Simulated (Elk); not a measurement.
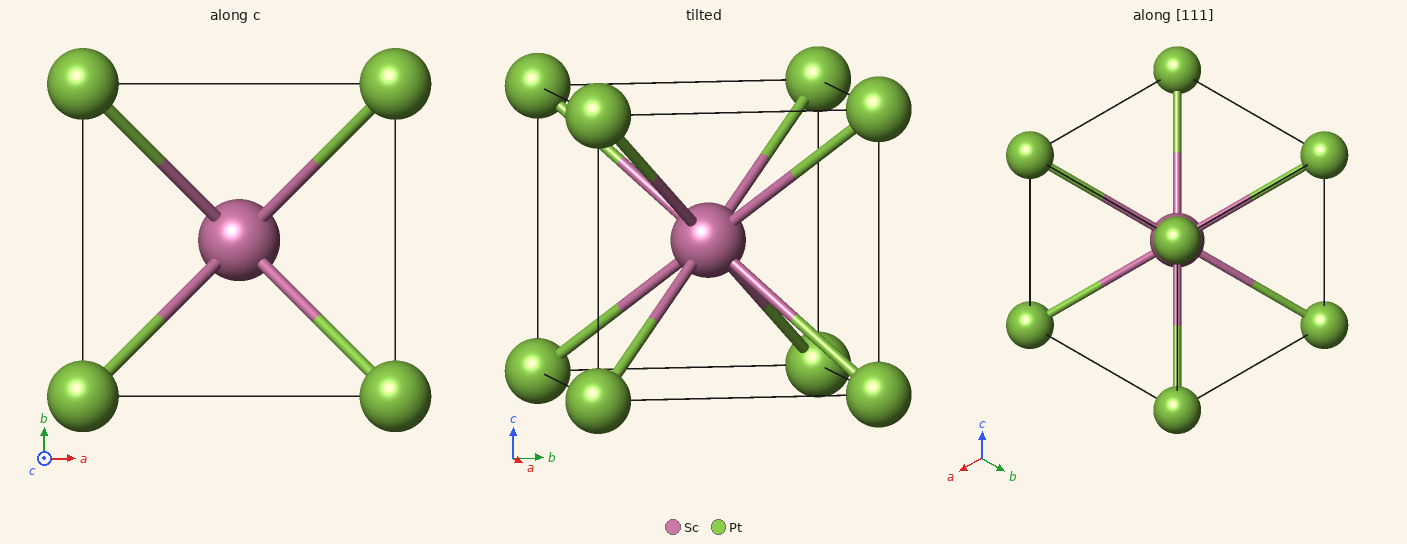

The image is a ball-and-stick drawing of a crystal, viewed along the c axis, slightly off an axis and along [111]. The conventional unit cell is outlined; an atom on or near a face, edge or corner is repeated at each equivalent position. Cell: a = 3.289 Å, b = 3.289 Å, c = 3.289 Å, α = 90.00°, β = 90.00°, γ = 90.00°.

The structure is one of ScPt. Its lattice is primitive cubic, its space group Pm-3m (No. 221). The prototype is caesium chloride (CsCl, B2) type. The cell has 2 atoms, namely 1 Sc, 1 Pt. Sc bonds to eight Pt in a cubic arrangement at about 2.8 Å. Pt is coordinated by eight Sc in a cubic arrangement at about 2.8 Å. The bonds build a three-dimensional framework.

Source of the structure: a structure listed in the Materials Project. Earlier steps of the study may have refined or changed the cell and positions. It was run through Elk as a DFT input.

Time and hardware: the Elk run behind this (2 atoms in its input) took 40 s on one thread (processor not recorded).
